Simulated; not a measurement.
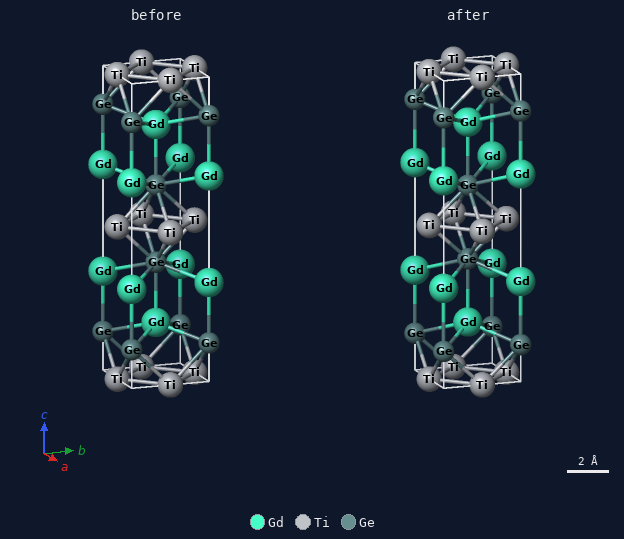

The structure of a crystal of GdTiGe (built on the GdTiGe-type type) before (left) and after (right) a relaxation, at one scale.

A ball-and-stick model of the conventional cell (2 times the calculation's cell), seen slightly off an axis. Lengths and directions refer to the drawn axes.

These are results of DFT PBE, scalar-relativistic, plane waves, PAW, not measurements.

Input
```yaml
crystal:
  lattice:
    - [-2.0392525413, 2.0392525413, 7.7526712849]
    - [2.0392525413, -2.0392525413, 7.7526712849]
    - [2.0392525413, 2.0392525413, -7.7526712849]
  atoms:
    - { symbol: Gd, position: [0.3251, 0.3251, 0.0], spin: 7.0 }
    - { symbol: Gd, position: [0.6749, 0.6749, 0.0], spin: 7.0 }
    - { symbol: Ti, position: [0.5, 0.0, 0.5] }
    - { symbol: Ti, position: [0.0, 0.5, 0.5] }
    - { symbol: Ge, position: [0.1268, 0.1268, 0.0] }
    - { symbol: Ge, position: [0.8732, 0.8732, 0.0] }
basis:
  ecutwfc: 420
  ecutrho_ratio: 4
kpoints:
  mp_grid: { grid: [10, 10, 10] }
hamiltonian:
  xc: pbe
scf:
  occupations: { method: gaussian, width: 0.05 }
output:
  forces: true
  stress: true
  eigenvalues: true
  populations: true
magnetization:
  spin_polarized: true
relax:
  f_tol: 0.01
  max_steps: 60
  cell: { stress_tol: 0.04 }
```

Run as
```bash
dft run input.yaml --threads 4 --pin off --max-ram 8192MiB --backend cpu --events-out ev --progress --plain --runs-dir out
```

What changed between the two?

Over 3 accepted moves (4 points after the start) the energy falls by 13.6 meV per atom. The largest force component goes from 0.74 to 0.0022 eV/Å. The pressure goes from 0.09 to 0.03 GPa. At 1 point the geometry stayed and the basis and grid were re-selected for the new cell (energy shift of less than 0.05 meV per atom at most each time). The largest moves relative to the cell, 0.11 Å, are those of Ge5 and Ge6. Ge6 goes along +c. Gd and Ti stay in place. The volume changes by +0.5 %, with a = b 4.079 → 4.069 Å (−0.2 %), c 15.505 → 15.653 Å (+1.0 %). Among the contacts that change: Gd1–Ge5 3.075 → 3.215 Å, Ti3–Ge5 2.833 → 2.766 Å, Gd1–Ge6 2.979 → 3.004 Å, Gd1–Ti3 3.393 → 3.410 Å. Bond angles that change, for instance: Ge6–Gd1–Ge6 151.0° → 146.6°, Ge5–Gd1–Ge6 104.5° → 106.7°. The space group stays I4/mmm (No. 139). The run took 8.7 min on 4 threads of Arm Neoverse N1, with other jobs on the host, peak memory 1.9 GiB.
